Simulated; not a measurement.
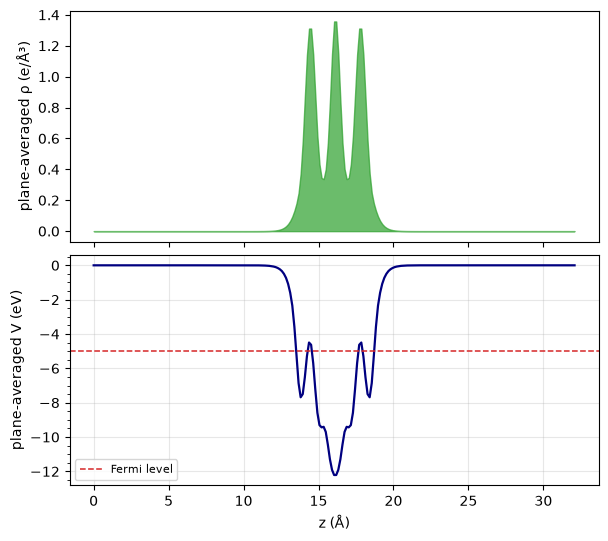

The picture shows: CrTe$_{2}$ (slab). Plane average of the electrostatic potential energy of an electron and of the valence charge density (pseudo) across the slab.

Spin-polarised.

Theory: DFT PBE+D3(BJ), scalar-relativistic, plane waves, PAW.

Core electrons are frozen (PAW), and the valence fields are smoothed inside the atomic spheres.

```yaml
crystal:
  lattice:
    - [3.62160, 0.00000, 0.00000]
    - [-1.81080, 3.13640, 0.00000]
    - [0.00000, 0.00000, 32.22043]
  atoms:
    - { symbol: Te, position: [0.33333, 0.66667, 0.44784] }
    - { symbol: Cr, position: [0.00000, 0.00000, 0.50000] }
    - { symbol: Te, position: [0.66667, 0.33333, 0.55216] }
```

### Read off the work function of this surface.

The potential is flat in the vacuum, 5.00 eV above the Fermi level; this is the work function, the same on both faces.

### What are the slab's thickness and the vacuum gap?

The outermost nuclei are 3.4 Å apart, in 3 atomic planes; the rest of the cell's height, 28.9 Å, is vacuum.

Run time: the run behind this (3 atoms in its input) took 34 s of wall time on 2 threads of Intel Xeon Platinum 8488C (Sapphire Rapids), with a peak memory of 0.92 GiB. The host was shared, and the program was a development build.
